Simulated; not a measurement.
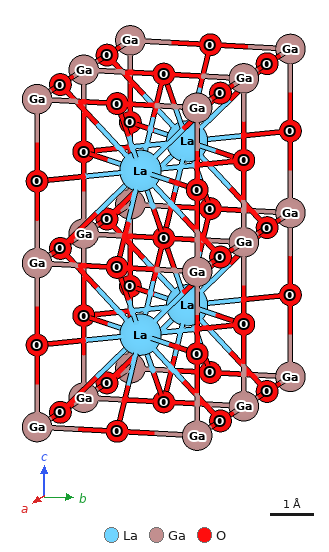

This is solid LaGaO₃ (built on the database structure type) at its r2SCAN-relaxed geometry. Style: ball-and-stick. Shown: the cell of the calculation, repeated 2 × 1 × 2 with one cell outlined, slightly off an axis.

Method: DFT, HSE06, plane waves, PAW. Settings: plane-wave cutoff 420 eV; k-point mesh 4 × 4 × 4; occupations fixed; no spin polarisation.

Change: The cell is strained by −1.6 % along c and +2.2 % across it (volume +2.9 %). The atoms and the free axis were relaxed with r2SCAN under that strain, and this is a single point on that geometry.

### Predict the response.

It costs 14.4 meV per atom. Pressure: −1.1 GPa before, −5.9 GPa after. The principal stresses (compression positive) are −1.0 GPa along c and −8.4 GPa across it. All forces vanish by symmetry. The band gap goes from 4.73 to 4.34 eV. Near-neighbour distances before and after: La–O 2.742 → 2.752 to 2.803 Å, Ga–O 1.939 → 1.909 to 1.982 Å. The space group (tolerance 0.01 Å) goes from Pm-3m (No. 221) to P4/mmm (No. 123).

Drawn alike, the variant:

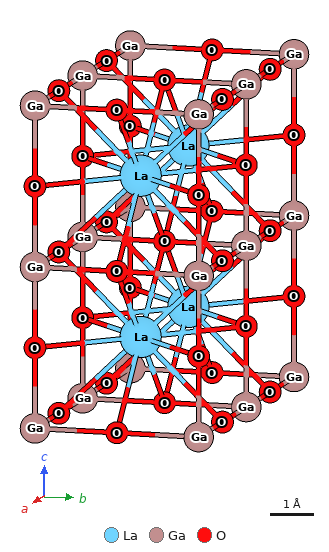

Of two timed runs behind this (HSE06 single point; inputs of 5 atoms), the shorter needed 31 s of wall time and the longer 41 s, on 4 threads of Arm Neoverse V1. Launch command: `dft run input.yaml --threads 4 --pin off --max-ram 4608MiB --backend cpu --events-out ev --progress --plain --runs-dir out`. The hosts were shared, so the times are rough. The program was a development build.
